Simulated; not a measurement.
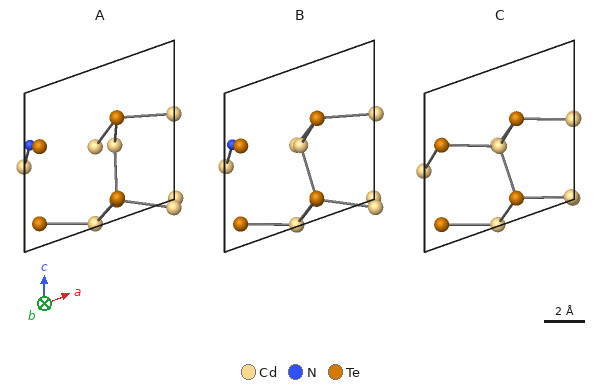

3 geometries from one relaxation of a defect cell of composition Cd₈Te₇N, in shuffled order. The picture is a ball-and-stick view of the cell of the calculation, reduced to other axes (origin shifted), seen along the b axis. Lengths and directions refer to the drawn axes.

Case: N on a Te site (c), charge +0, atoms relaxed at the host's cell.

All numbers below come from an electronic-structure code, DFT PBE, scalar-relativistic, plane waves, PAW. Set-up: plane-wave cutoff 420 eV; k-point mesh 3 × 3 × 3; occupations gaussian; smearing width 0.01 eV; collinear spin; atoms relaxed in a fixed cell; force threshold 0.025 eV/Å; at most 45 steps.

**Put them in the order of the run, from the start to the converged end.**

C, B, A. They are steps 0, 3, 10, at +1.840 eV per cell of the calculation, +0.260 eV per cell of the calculation relative to the last. A Cd atom moves most: 0.79 Å roughly along [3 −1 −1]. By element the largest moves are Cd 0.79 Å, N 0.51 Å, Te 0.14 Å. The cell doesn't change. Among the contacts that change: Cd–N 3.039 → 4.322 Å, Cd–N 2.905 → 2.235 Å, Cd–N 2.878 → 2.236 Å, Cd–N 2.852 → 2.236 Å. Bond angles that change, for instance: Cd–Te–Cd 107.4° → 129.6°, Cd–Te–Cd 107.6° → 129.6°, Cd–Te–Cd 109.3° → 129.6°. After 8 accepted moves (10 points after the start) the energy has fallen by 1.840 eV per cell of the calculation. The largest force component goes from 0.9 to 0.018 eV/Å. The line search rejected the trial step at point 9 of the run, counted from 0. 1 step only repeated the SCF at the same geometry. The forces were under the threshold at step 7, but the run went on from there. The run took 21 min on 4 threads of Intel(R) Xeon(R) 6975P-C (Granite Rapids), with other jobs on the host, peak memory 3.4 GiB.
